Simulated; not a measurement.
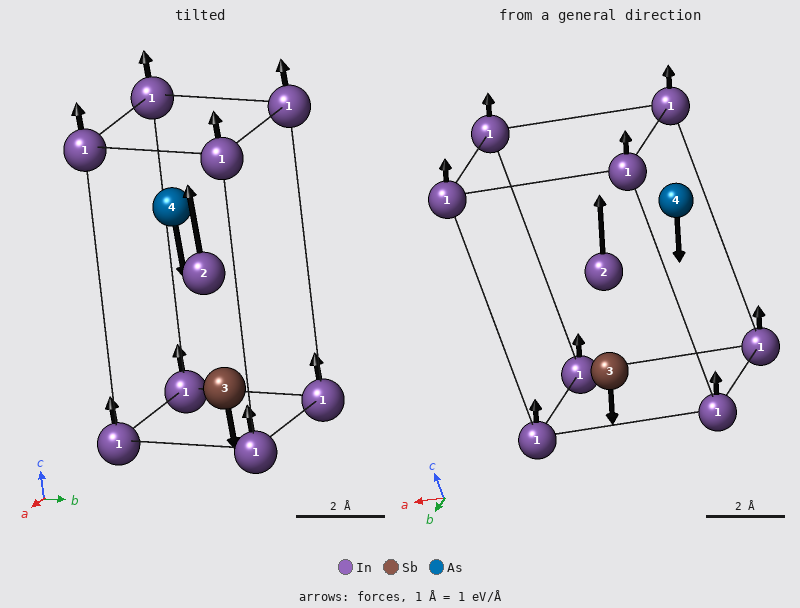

Spheres-only drawing of the structure, looking slightly off an axis and from a general direction. Lines trace the edges of the cell (the run's own, in a reduced setting). The arrows are the computed forces on the atoms.

System: In$_{2}$SbAs. All computed values are from DFT PBE, scalar-relativistic, plane waves, PAW. Settings: plane-wave cutoff 420 eV, k-points about 0.13 Å⁻¹ apart, Gaussian smearing of 0.1 eV, no spin polarisation.

### Are the forces small enough to call this converged?

No. The atoms still feel forces of up to about 1.7 eV/Å, far above a usual threshold of 0.01 to 0.03 eV/Å.

### Name the atom under the greatest force.

In2, about 1.7 eV/Å.

### Give the mean magnitude of the force by element.

Mean magnitudes: about In 1.2 eV/Å, Sb 1 eV/Å, As 1.3 eV/Å.

Provenance: a structure listed in the Materials Project. The cell was then strained or its atoms displaced on purpose. It was run through an electronic-structure code as a DFT input.

The PBE single point behind this (4 atoms in its input) needed 53 s of wall time on one thread (processor not recorded). The program was a development build.
